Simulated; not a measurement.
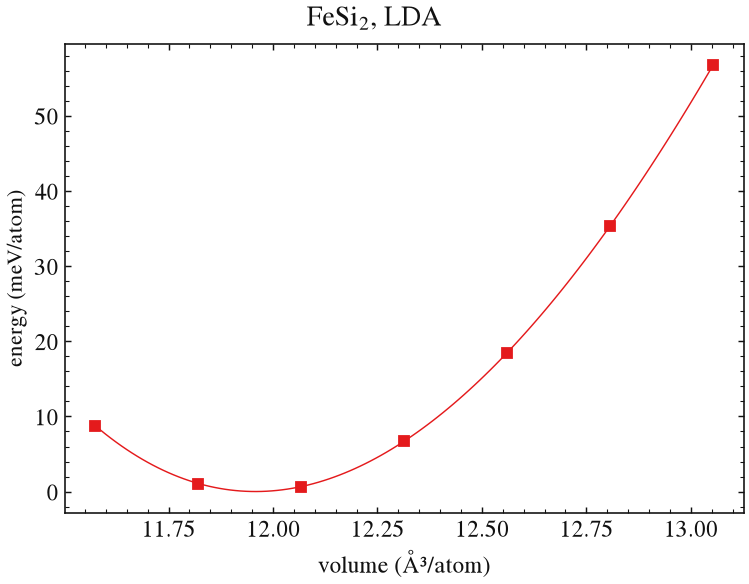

Plotted: energy against volume for FeSi₂, space group P4/mmm (No. 123).

Starting cell:
```cif
data_structure
_symmetry_space_group_name_H-M 'P 1'
_symmetry_Int_Tables_number 1
_cell_length_a 2.6840
_cell_length_b 2.6840
_cell_length_c 5.1280
_cell_angle_alpha 90.000
_cell_angle_beta 90.000
_cell_angle_gamma 90.000
_cell_volume 36.94
loop_
_atom_site_label
_atom_site_type_symbol
_atom_site_fract_x
_atom_site_fract_y
_atom_site_fract_z
_atom_site_occupancy
Fe1 Fe 0.00000 0.00000 0.00000 1
Si1 Si 0.50000 0.50000 0.73000 1
Si2 Si 0.50000 0.50000 0.27000 1
```

Computed with an electronic-structure code: plane-wave DFT, collinear spins; energies at scaled volumes of the given cell, shape and fractions fixed, counted from the fit's minimum, third-order Birch-Murnaghan fit. Level: LDA, collinear spin.

| setting | value |
| --- | --- |
| k mesh | 10×10×5 |
| occupations | Fermi–Dirac |
| smearing width | 0.05 eV |
| potentials | built-in PAW |
| wave cutoff | 420 eV |
| density cutoff | 1680 eV |

This calculation gives: equilibrium volume 11.96 Å³/atom and bulk modulus 214 GPa.

Now the level changes from LDA to PBEsol. How do these quantities change?

The equilibrium volume rises from 11.96 to 12.22 Å³/atom (+2.2 %) and the bulk modulus falls from 214 to 204 GPa (−4.7 %).

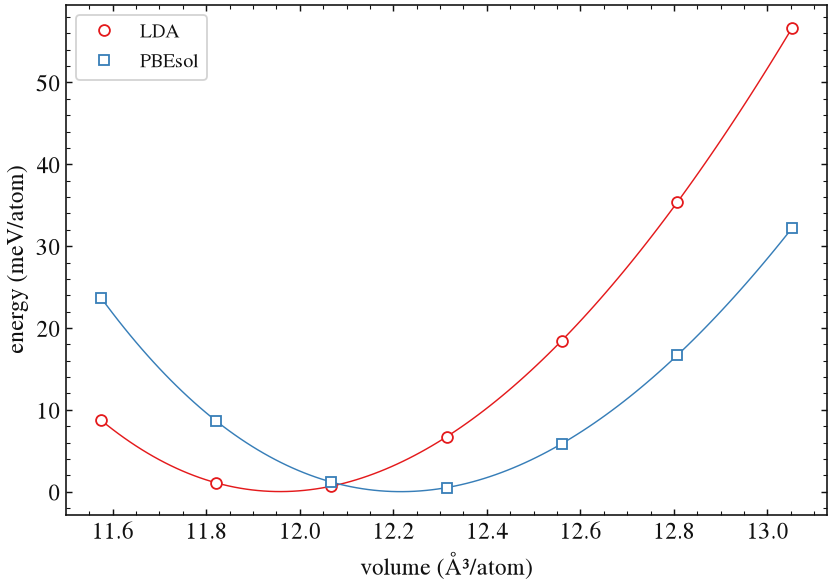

The two results together.

For both, limits of the calculation: shape and atomic fractions are frozen while scaling, which makes layered, chain and framework solids too stiff.

V0 and the bulk modulus come from third-order Birch–Murnaghan fits.

Wall time of the runs with 3 atoms in the input: LDA single point (7 runs), 6.1 to 7.7 s each; PBEsol single point (7 runs), 6.5 to 9.4 s each; LDA equation of state, 48 s; PBEsol equation of state, 56 s. They ran on 2 threads of AMD EPYC (Zen 3). Each time covers all that its run computed. The hosts were shared, and the program was a development build.
